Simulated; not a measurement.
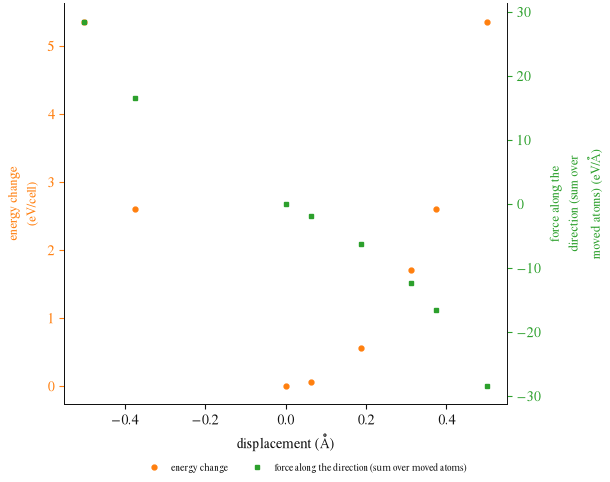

Plotted: energy change and force along the direction (sum over moved atoms) against displacement for SnO₂, space group P4_2/mnm (No. 136).

Structure:
```xyz
6
Lattice="4.8265 0.0000 0.0000 0.0000 4.8284 0.0000 0.0000 0.0000 3.2382" Properties=species:S:1:pos:R:3 pbc="T T T"
Sn    2.4133    2.4142    1.6191
Sn    0.0000    0.0000    0.0000
O     1.4793    1.4807    0.0000
O     3.8926    0.9335    1.6191
O     0.9339    3.8949    1.6191
O     3.3472    3.3477    0.0000
```

Method: all atoms of one element of a crystal moved along a line, all else fixed, by plane-wave density functional theory with PAW datasets, free energies less that of the undisturbed cell; scalar-relativistic. Level: PBE, no spin polarisation.

| setting | value |
| --- | --- |
| wave cutoff | 420 eV |
| k mesh | 6×6×8 |
| occupations | Gaussian |
| smearing width | 0.05 eV |
| k shift | (0, 0, 0) (mesh steps) |
| start | relaxed |
| moved element | Sn |
| direction | (−0.447, −0.4468, −0.7749) (Cartesian unit vector) |

The points at displacement −0.375, −0.125, 0.25 and 0.5 follow from computed ones by symmetry.

The points at displacement −0.2500 Å, −0.1250 Å, 0.1250 Å, 0.2500 Å and 0.4375 Å are left out of the plot. What values does the calculation give there?

| displacement (Å) | energy change (eV/cell) | force along the direction (sum over moved atoms) (eV/Å) |
| --- | --- | --- |
| −0.2500 | 1.04 | 9.0 |
| −0.1250 | 0.24 | 4.0 |
| 0.1250 | 0.24 | −4.0 |
| 0.2500 | 1.04 | −9.0 |
| 0.4375 | 3.79 | −21.8 |

Cost: 9 of the runs behind this (PBE single point; inputs of 6 atoms) took 14 to 36 s of wall time each (median 34 s), on one thread of Arm Neoverse V2. Launch command: `dft run input.yaml --threads 1 --pin off --max-ram 2560MiB --backend cpu --events-out ev --progress --plain --runs-dir out`. The hosts were shared, and the program was a development build.
